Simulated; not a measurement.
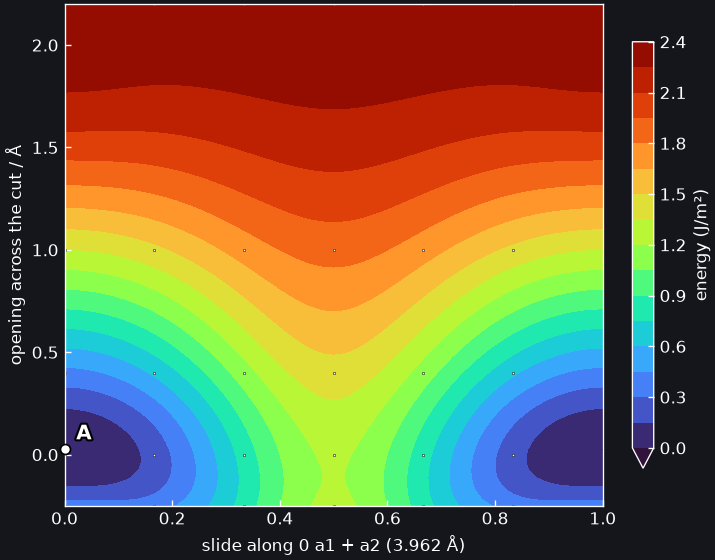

GaAs (F-43m, No. 216; 6 atoms in the cell). Rigid slide and opening across a plane, one cut a cell; the plane is (1 −1 1) of the conventional cell, and the faces at the cut hold As and Ga. Coordinates scanned: (1) slide along 0 a1 + a2 (3.962 Å); (2) opening across the cut. Nothing is relaxed (rigid halves). The grid has 6 × 5 points; 20 points were computed and 10 follow by symmetry. Points are written as (first, second). Energies: J/m², counted from the lowest grid point. The band gap closes in part of the range. Method: DFT LDA, scalar-relativistic, plane waves, PAW. Settings: cutoff 420 eV, k-mesh 10×10×4 in the order of the run's cell vectors, gaussian smearing 0.05 eV, no spin polarisation.

The picture shows filled contours, dots at the grid points, the point A. Between grid points the surface is interpolated.

Find the lowest pass out of the well at A.

Answer. The easiest path leads from the well at (0.000, 0.00 Å) to its copy one period on. Its highest point lies about 1.2 J/m² above the bottom of the first well on the interpolated surface, at about (0.50, −0.10 Å). The start is the relaxed structure and all else is held, so a fully relaxed path at this level can only be lower.

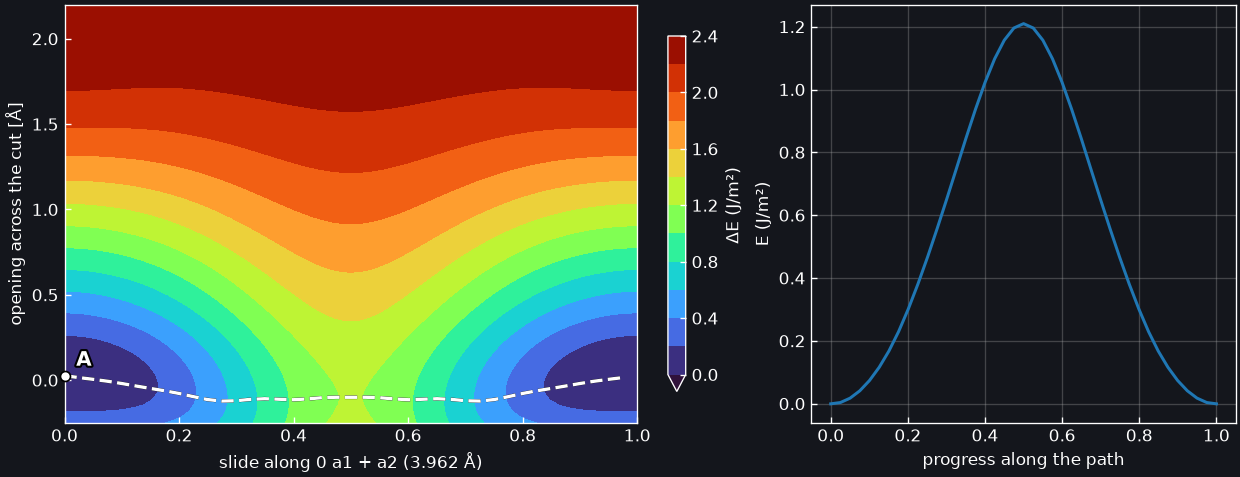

In the figure: filled contours, a line along the lowest path, the energy along the path at the right. Between grid points the surface is interpolated.

PAW datasets: the set soft_1.

Cost: the run behind this (6 atoms in its input) took 43 min of wall time on 2 threads of Arm Neoverse N1. The command was `dft run input.yaml --threads 2 --pin off --max-ram 4096MiB --backend cpu --events-out ev --progress --plain --runs-dir out`. The host was shared, and the program was a development build.
